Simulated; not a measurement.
## Two runs on CrSn₃S₈

System: CrSn₃S₈ (defect cell, 12 atoms in the cell).
Method of run 1: DFT PBE, scalar-relativistic, plane waves, PAW, spin-polarised.

The structure derives from a Materials Project entry. Text and figures count atoms from 1; the logs count them from 0 in places.

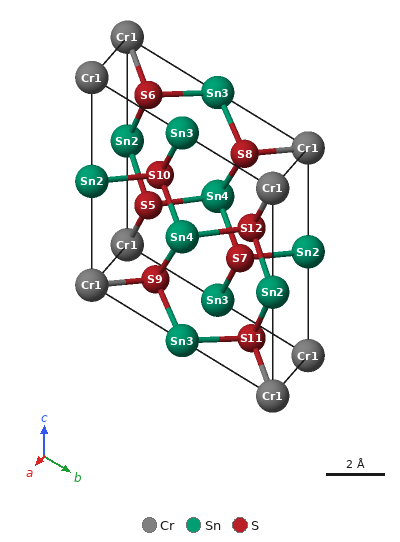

Fig. 1: The structure as given in the input (ball-and-stick view of the cell of the calculation, seen slightly off an axis; atoms are numbered from 1 in the order of the input).

Input file, run 1:
```yaml
crystal:
  lattice:
    - [0.0, 0.0, 6.8276761428]
    - [7.406249828, 0.0, 0.0]
    - [-3.703124914, 6.4140004978, 0.0]
  atoms:
    - { symbol: Cr, position: [0.0, 0.0, 0.0], spin: 4.0 }
    - { symbol: Sn, position: [0.0, 0.0, 0.5] }
    - { symbol: Sn, position: [0.0, 0.5, 0.0] }
    - { symbol: Sn, position: [0.0, 0.5, 0.5] }
    - { symbol: S, position: [0.1994801929, 0.1561505016, 0.3123010032] }
    - { symbol: S, position: [0.1994801929, 0.1561505016, 0.8438494984] }
    - { symbol: S, position: [0.2169188856, 0.6666666667, 0.3333333333] }
    - { symbol: S, position: [0.1994801929, 0.6876989968, 0.8438494984] }
    - { symbol: S, position: [0.8005198071, 0.3123010032, 0.1561505016] }
    - { symbol: S, position: [0.7830811144, 0.3333333333, 0.6666666667] }
    - { symbol: S, position: [0.8005198071, 0.8438494984, 0.1561505016] }
    - { symbol: S, position: [0.8005198071, 0.8438494984, 0.6876989968] }
  host:
    lattice:
      - [3.703124914, 0.0, 0.0]
      - [-1.851562457, 3.2070002489, 0.0]
      - [0.0, 0.0, 6.8276761428]
    atoms:
      - { symbol: Sn, position: [0.0, 0.0, 0.0] }
      - { symbol: S, position: [0.3333333333, 0.6666666667, 0.2164499887] }
      - { symbol: S, position: [0.6666666667, 0.3333333333, 0.7835500113] }
basis:
  ecutwfc: 420
  xc_grid: 2
kpoints:
  mp_grid: { grid: [2, 2, 2], shift: [0.0, 0.0, 0.0] }
hamiltonian:
  xc: pbe
scf:
  occupations: { method: gaussian, width: 0.01 }
output:
  forces: true
  stress: false
  eigenvalues: true
  populations: true
  charged_corrections:
    defect_position: [0.0, 0.0, 0.0]
    epsilon: [[16.679, 0.0, 0.0], [0.0, 16.679, 0.0], [0.0, 0.0, 3.6595]]
  write_density: true
  write_potential: true
  elf: true
  volumetric_format: npy
magnetization:
  spin_polarized: true
relax:
  adjacent_minimum: "off"
  f_tol: 0.025
  max_steps: 45
```

Command:
```bash
dft run input.yaml --threads 4 --pin off --max-ram 10240MiB --backend cpu --events-out ev --progress --plain --runs-dir out
```

Hardware: 4 threads of Intel Xeon @ 2.50GHz (Skylake/Cascade Lake), 189 GiB of memory available, shared host.

Output, shortened to warnings, some set-up lines, iterations and results (run 1):
```
Basis set: ecut = 420 eV, 6347 PW (Γ), exchange–correlation on 96×100×100 points (8 copies of the dense FFT grid, shifted against one another)
Symmetry: 12 space group operations
k-points: 4 of 8
Initial density: superposition of atomic densities (chi_scale 0.1, normalization cell, long waves kept (reshape's long-wave potential 0.08 eV rms))
[...]
SCF iter   1: F=—  HF=-28672.132763 eV  |F-HF|=—  |Δ(HF+E_count)|=         —  Δρ=2.45e-2 (↑2.45e-2 ↓1.93e-2)  dr2=6.95e0  dr2_m=4.22e-1  M=2.498 μB ∫|m|=3.719 μB  β_m=0.30  …
SCF iter   2: F=—  HF=-28671.218794 eV  |F-HF|=—  |Δ(HF+E_count)|=   9.14e-1  Δρ=1.39e-2 (↑1.39e-2 ↓1.26e-2)  dr2=2.02e0  dr2_m=1.49e-1  M=2.750 μB ∫|m|=3.885 μB  β_m=0.42  …
SCF iter   3: F=—  HF=-28671.508813 eV  |F-HF|=—  |Δ(HF+E_count)|=   2.90e-1  Δρ=1.50e-2 (↑1.50e-2 ↓1.03e-2)  dr2=3.99e0  dr2_m=1.17e-1  M=2.147 μB ∫|m|=3.790 μB  β_m=0.33  …
SCF iter   4: F=—  HF=-28670.978804 eV  |F-HF|=—  |Δ(HF+E_count)|=   5.30e-1  Δρ=6.07e-3 (↑6.07e-3 ↓4.88e-3)  dr2=2.68e-1  dr2_m=4.80e-2  M=2.000 μB ∫|m|=3.952 μB  β_m=0.50  …
SCF iter   5: F=—  HF=-28671.044004 eV  |F-HF|=—  |Δ(HF+E_count)|=         —  Δρ=3.61e-3 (↑2.79e-3 ↓3.61e-3)  dr2=3.74e-2  dr2_m=2.60e-2  M=2.000 μB ∫|m|=3.903 μB  β_m=0.50  …
[... 12 lines ...]
SCF iter   2: F=—  HF=-28671.056921 eV  |F-HF|=—  |Δ(HF+E_count)|=   1.64e-7  Δρ=4.57e-6 (↑4.57e-6 ↓2.49e-6)  dr2=5.42e-8  dr2_m=2.45e-8  M=2.000 μB ∫|m|=3.949 μB  β_m=0.56  …
SCF iter   3: F=—  HF=-28671.056921 eV  |F-HF|=—  |Δ(HF+E_count)|=   1.85e-8  Δρ=4.03e-6 (↑4.03e-6 ↓1.19e-6)  dr2=3.01e-8  dr2_m=1.72e-8  M=2.000 μB ∫|m|=3.949 μB  β_m=0.78  …
SCF iter   4: F=-28671.056921 eV  HF=-28671.056921 eV  |F-HF|=1.73e-8  |Δ(HF+E_count)|=   2.43e-8  Δρ=1.37e-6 (↑1.37e-6 ↓5.54e-7)  dr2=1.84e-8  dr2_m=1.13e-9  M=2.000 μB …
SCF 2 converged in 4 iterations: F = -28671.056921 eV  dr2 = 1.84e-8
relax step   2: F+E_penalty+E_count = -28671.05692118 eV  Δ(F+E_penalty+E_count) = -7.185e-7 eV  max|allowed force component| = 1.959e-2 eV/Å  Δτ_max = 0.0000 Å  (4 SCF …
SCF converged after 4 iterations
Magnetization: 2.0000 μB (53.0000 up, 51.0000 down)
Absolute magnetization: 3.9411 μB (∫|ρ↑−ρ↓|, with the PAW one-centre terms)
Spin contamination: 0.7207 ħ² per cell (⟨S²⟩ above its minimum at these occupations)
Per-site moments (μB) at R_I (Å): [(2.355659732996244, 0.9991880007453391), (0.023541109299325114, 1.0703296833388996), (0.023541109299325364, 1.0703296833388996), (0.023541109299324906, 1.0703296833388996), (-0.1142271902248633, 0.9991880007453393), (-0.1142271902248631, 0.9991880007453393), …
Free energy (F): -28671.056921 eV
Harris-Foulkes:  -28671.056921 eV  (|F-HF|=1.73e-8)
Internal energy: -28671.056104 eV  (E = F + TS)
E sigma→0 (E₀):  -28671.056513 eV
Entropy (-TS):   -0.000817 eV (-0.068 meV/atom)
Fermi energy:    3.976060 eV
--- Per-component energies (eV) ---
  E_band       = -910.191922
  E_kinetic    = 1747.464185
  E_local      = -9990.093372  (includes V_loc(G=0)·N_el)
  E_nonlocal   = 216.661417
  E_hartree    = 4819.701267
  E_xc         = -2053.396477
  E_vxc        = -1152.665659  (∫ρ·V_xc dr)
  E_paw        = -18423.735978  (= ΣΔE_a)
  E_vpaw       = -1370.956101  (= ΣTr[D̂ρ^β])
  E_aug_tail   = 0.000380  (compensation charges beyond the density's cutoff)
  E_ewald      = -4987.657527
  E_smearing   = -0.000817  (= −TS)
  E_closure    = -0.000000  (closes the sum)
  Σ components = -28671.056921   (vs F -28671.056921, Δ=0.00e0)
--- Forces (eV/Å), atoms counted from 1 ---
  atom   1  Cr     0.00000000     0.00000000     0.00000000
  atom   2  Sn    -0.00000000     0.00000000    -0.00000000
  atom   3  Sn    -0.00000000     0.00000000     0.00000000
  atom   4  Sn     0.00000000     0.00000000     0.00000000
  atom   5  S      0.00000000     0.00931133     0.00205163
  atom   6  S      0.00806385    -0.00465567     0.00205163
  atom   7  S      0.00000000     0.00000000     0.01959198
  atom   8  S     -0.00806385    -0.00465567     0.00205163
  atom   9  S      0.00806385     0.00465567    -0.00205163
  atom  10  S      0.00000000    -0.00000000    -0.01959198
  atom  11  S     -0.00806385     0.00465567    -0.00205163
  atom  12  S     -0.00000000    -0.00931133    -0.00205163
  max |Σ_I F_I| component: 3.90e-18 eV/Å
--- Relaxed structure (2 steps of the walk, 2 accepted, 0 SCFs on fresh bases) ---
  F+E_penalty+E_count = -28671.05692118 eV   max|allowed force component| = 1.959e-2 eV/Å
  atoms:
    - { symbol: Cr, position: [0.0, 0.0, 0.0] }
[...]
```

For run 2 the input was changed thus:
```diff
-    - { symbol: Cr, position: [0.0, 0.0, 0.0], spin: 4.0 }
+    - { symbol: Cr, position: [0.0, 0.0, 0.0], spin: 3.0 }
+total_charge: -1
```

How does run 2 compare with run 1?

The total energies belong to different systems, so their difference says nothing on which is more stable or more accurate. A gap of 0.77 eV opens on the mesh, where run 1 has none. The net moment of the cell goes from 2.00 to 3.00 μB. A charged cell is computed with a uniform neutralising background, so its energy and pressure depend on the cell and aren't those of a real crystal. The SCF takes 27 iterations over all geometry steps against 18.

Output, shortened to warnings, some set-up lines, iterations and results (run 2):
```
Basis set: ecut = 420 eV, 6347 PW (Γ), exchange–correlation on 96×100×100 points (8 copies of the dense FFT grid, shifted against one another)
Symmetry: 12 space group operations
k-points: 4 of 8
Initial density: superposition of atomic densities (chi_scale 0.1, normalization cell, long waves kept (reshape's long-wave potential 0.08 eV rms))
[...]
SCF iter   1: F=—  HF=-28669.934062 eV  |F-HF|=—  |Δ(HF+E_count)|=         —  Δρ=3.05e-2 (↑3.05e-2 ↓2.62e-2)  dr2=1.31e1  dr2_m=1.56e-1  M=3.000 μB ∫|m|=3.444 μB  β_m=0.30  …
SCF iter   2: F=—  HF=-28667.668472 eV  |F-HF|=—  |Δ(HF+E_count)|=    2.27e0  Δρ=1.43e-2 (↑1.29e-2 ↓1.43e-2)  dr2=2.82e0  dr2_m=1.22e-1  M=3.000 μB ∫|m|=3.549 μB  β_m=0.39  …
SCF iter   3: F=—  HF=-28667.004656 eV  |F-HF|=—  |Δ(HF+E_count)|=   6.64e-1  Δρ=7.52e-3 (↑6.79e-3 ↓7.52e-3)  dr2=4.35e-1  dr2_m=3.72e-2  M=3.000 μB ∫|m|=3.620 μB  β_m=0.49  …
SCF iter   4: F=—  HF=-28666.959442 eV  |F-HF|=—  |Δ(HF+E_count)|=   4.52e-2  Δρ=2.92e-3 (↑2.92e-3 ↓2.42e-3)  dr2=4.30e-2  dr2_m=6.66e-3  M=3.000 μB ∫|m|=3.691 μB  β_m=0.62  …
SCF iter   5: F=—  HF=-28666.964270 eV  |F-HF|=—  |Δ(HF+E_count)|=         —  Δρ=5.93e-4 (↑5.93e-4 ↓4.45e-4)  dr2=2.01e-3  dr2_m=3.74e-4  M=3.000 μB ∫|m|=3.729 μB  β_m=0.62  …
[... 25 lines ...]
SCF iter   1: F=—  HF=-28666.986544 eV  |F-HF|=—  |Δ(HF+E_count)|=         —  Δρ=2.08e-6 (↑2.08e-6 ↓2.07e-6)  dr2=1.27e-7  dr2_m=2.62e-10  M=3.000 μB ∫|m|=3.771 μB  β_m=0.65  …
SCF iter   2: F=—  HF=-28666.986544 eV  |F-HF|=—  |Δ(HF+E_count)|=   3.86e-8  Δρ=9.80e-7 (↑9.80e-7 ↓7.82e-7)  dr2=1.45e-8  dr2_m=2.51e-10  M=3.000 μB ∫|m|=3.771 μB  β_m=0.49  …
SCF iter   3: F=-28666.986544 eV  HF=-28666.986544 eV  |F-HF|=3.20e-9  |Δ(HF+E_count)|=   7.04e-9  Δρ=8.38e-7 (↑8.38e-7 ↓6.45e-7)  dr2=1.37e-8  dr2_m=9.65e-11  M=3.000 μB …
SCF 4 converged in 3 iterations: F = -28666.986544 eV  dr2 = 1.37e-8
relax step   4: F+E_penalty+E_count = -28666.98654396 eV  Δ(F+E_penalty+E_count) = -1.596e-7 eV  max|allowed force component| = 6.399e-3 eV/Å  Δτ_max = 0.0000 Å  (3 SCF …
SCF converged after 3 iterations
Magnetization: 3.0000 μB (54.0000 up, 51.0000 down)
Absolute magnetization: 3.7634 μB (∫|ρ↑−ρ↓|, with the PAW one-centre terms)
Spin contamination: 0.0793 ħ² per cell (⟨S²⟩ above its minimum at these occupations)
Per-site moments (μB) at R_I (Å): [(2.581449473592124, 1.0102047198370614), (0.026963223785349256, 1.0692042596287203), (0.026963223785349186, 1.0692042596287203), (0.026963223785348937, 1.0692042596287203), (-0.04354613830022577, 1.0102047198370618), (-0.04354613830022578, 1.0102047198370616), …
Free energy (F): -28666.986544 eV
Harris-Foulkes:  -28666.986544 eV  (|F-HF|=3.20e-9)
Internal energy: -28666.986544 eV  (E = F + TS)
E sigma→0 (E₀):  -28666.986544 eV
Fermi energy:    4.538106 eV
--- Per-component energies (eV) ---
  E_band       = -893.941410
  E_kinetic    = 1761.045403
  E_local      = -9918.542148  (includes V_loc(G=0)·N_el)
  E_nonlocal   = 218.512038
  E_hartree    = 4791.599537
  E_xc         = -2063.543314
  E_vxc        = -1165.820879  (∫ρ·V_xc dr)
  E_paw        = -18425.031925  (= ΣΔE_a)
  E_vpaw       = -1372.330391  (= ΣTr[D̂ρ^β])
  E_aug_tail   = 0.000372  (compensation charges beyond the density's cutoff)
  E_ewald      = -5031.026507
  E_smearing   = -0.000000  (= −TS)
  E_closure    = 0.000000  (closes the sum)
  E_deformation_potential = -10.798913  (in the stress; not in F)
  Σ components = -28666.986544   (vs F -28666.986544, Δ=0.00e0)
--- Forces (eV/Å), atoms counted from 1 ---
  atom   1  Cr    -0.00000000     0.00000000     0.00000000
  atom   2  Sn     0.00000000     0.00000000     0.00000000
  atom   3  Sn     0.00000000    -0.00000000     0.00000000
  atom   4  Sn     0.00000000    -0.00000000    -0.00000000
  atom   5  S      0.00000000     0.00639923    -0.00418447
  atom   6  S      0.00554189    -0.00319961    -0.00418447
  atom   7  S      0.00000000     0.00000000    -0.00205380
  atom   8  S     -0.00554189    -0.00319961    -0.00418447
  atom   9  S      0.00554189     0.00319961     0.00418447
  atom  10  S      0.00000000    -0.00000000     0.00205380
  atom  11  S     -0.00554189     0.00319961     0.00418447
  atom  12  S      0.00000000    -0.00639923     0.00418447
  max |Σ_I F_I| component: 1.73e-18 eV/Å
--- Charged-cell corrections in eV (Makov–Payne, q = -1.000 e, ε = [16.679, 16.679, 3.659]) ---
  F (periodic)     = -28666.986544  (uncorrected; the corrections below are reported, never added to it)
[...]
```

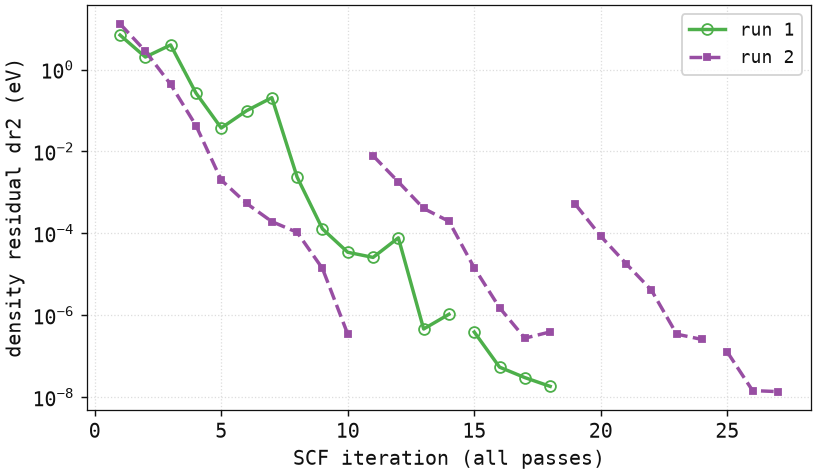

Fig. 2: Convergence of the two runs: density residual dr2 against the SCF iteration. A break in a curve parts two SCF passes. Run 1 takes 18 iterations in all, and run 2 takes 27.

The two runs side by side:

| quantity | run 1 | run 2 |
| --- | --- | --- |
| outcome | converged | converged |
| free energy per atom (eV) | −2389.2547 | −2388.9155 |
| gap on the mesh (eV) | 0.00 | 0.77 |
| net moment of the cell (μB) | 2.00 | 3.00 |
| absolute moment of the cell (μB) | 3.94 | 3.76 |
| largest force (eV/Å) | 0.020 | 0.008 |
| SCF iterations | 18 | 27 |
| irreducible k-points | 4 | 4 |
| wall time (shared host) | 22 s | 30 s |

For run 1: The k-point mesh may be coarse for a cell of this size, so the results may not be converged. For run 2: Semilocal DFT without U tends to delocalise the d electrons of such compounds and to underestimate the gap.
